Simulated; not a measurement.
Structure data:

```
Mg Te
1.0
     4.54000    0.00000    0.00000
    -2.27000    3.93176    0.00000
     0.00000    0.00000    7.24710
Mg Te
2 2
Direct
  0.33333 0.66667 0.00000
  0.66667 0.33333 0.50000
  0.33333 0.66667 0.37000
  0.66667 0.33333 0.87000
```

### Give a crystallographic description of this input.

The structure is one of MgTe. The atoms follow space group P6_3mc (No. 186); the Bravais lattice is primitive hexagonal. The prototype is wurtzite. Counting shared atoms by their share gives 2 Mg, 2 Te, or 4 atoms. Mg bonds to four Te in a tetrahedral arrangement at 2.68 to 2.79 Å. Each Te is bonded to four Mg in a tetrahedral arrangement at 2.68 to 2.79 Å. The bonds build a three-dimensional framework.

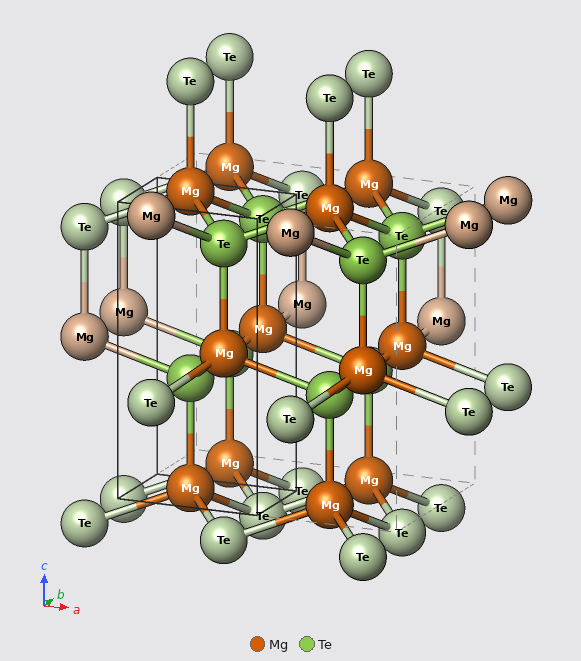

The crystal in a ball-and-stick representation, seen slightly off an axis. One conventional unit cell is drawn solid; the view covers 2×2×1 cells. Atoms just outside the outline that bond to atoms inside are added, in fainter colours. Colours: magnesium orange, tellurium green.

The structure was taken from a structure as deposited in the Crystallography Open Database. The cell was then strained or its atoms displaced on purpose. It was run through an electronic-structure code as a DFT input.

Cost: the run behind this (4 atoms in its input) took 1.7 min of wall time on one thread of Arm Neoverse N1, with a peak memory of 0.89 GiB. Launch command: `dft run input.yaml --threads 1 --pin off --max-ram 4096MiB --backend cpu --events-out ev --progress --plain --runs-dir out`. The host was shared, and the program was a development build.
